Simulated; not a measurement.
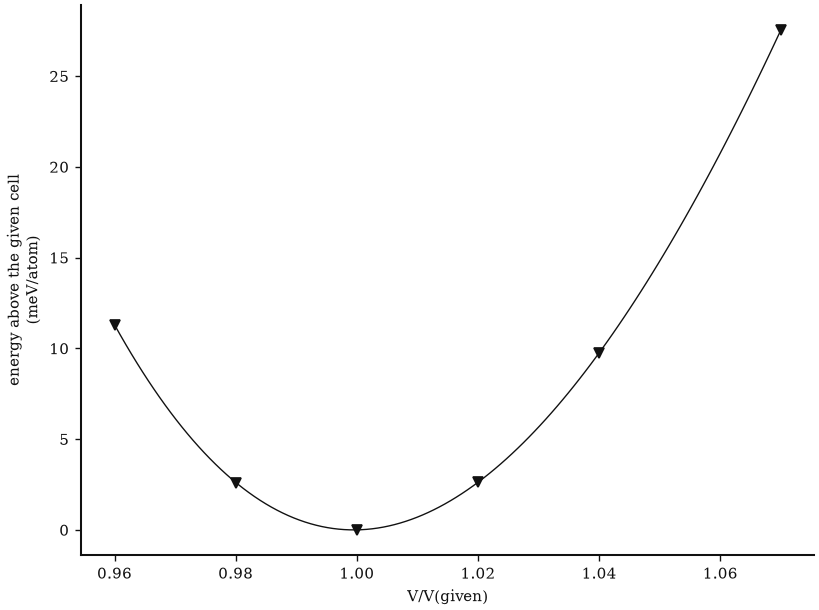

The picture above shows the energy above the given cell against V/V(given).

Computed with an electronic-structure code: plane-wave density functional theory, PAW datasets, Gaussian smearing 0.05 eV: equation of state, the given cell scaled in volume with shape and atoms relaxed at each volume (as far as symmetry leaves them free); third-order Birch-Murnaghan fit. Level: r2SCAN, no spin polarisation.

For which of these solids was it computed?
A. LaSi₂Ru₂, I4/mmm (No. 139), 17.9 Å³/atom
B. LuP₅, P2_1/m (No. 11), 19.6 Å³/atom
C. LaSi₂Ru₃, P6/mmm (No. 191), 16.7 Å³/atom

Answer. A, LaSi₂Ru₂: energy above the given cell from 0.00 meV/atom to 27.54 meV/atom, V0 17.88 Å³/atom, B0 117 GPa. The others give: LaSi₂Ru₃, energy above the given cell from 0.00 meV/atom to 40.82 meV/atom, V0 16.68 Å³/atom, B0 181 GPa; LuP₅, energy above the given cell from 0.00 meV/atom to 18.85 meV/atom, V0 19.66 Å³/atom, B0 70.7 GPa.

Run times: 18 of the runs behind this (inputs of 5 to 12 atoms) took 27 to 98 s of wall time each (median 51 s), on 4 threads of various AMD EPYC, Arm Neoverse and Intel Xeon processors. The hosts were shared, so the times are rough. The program was a development build.
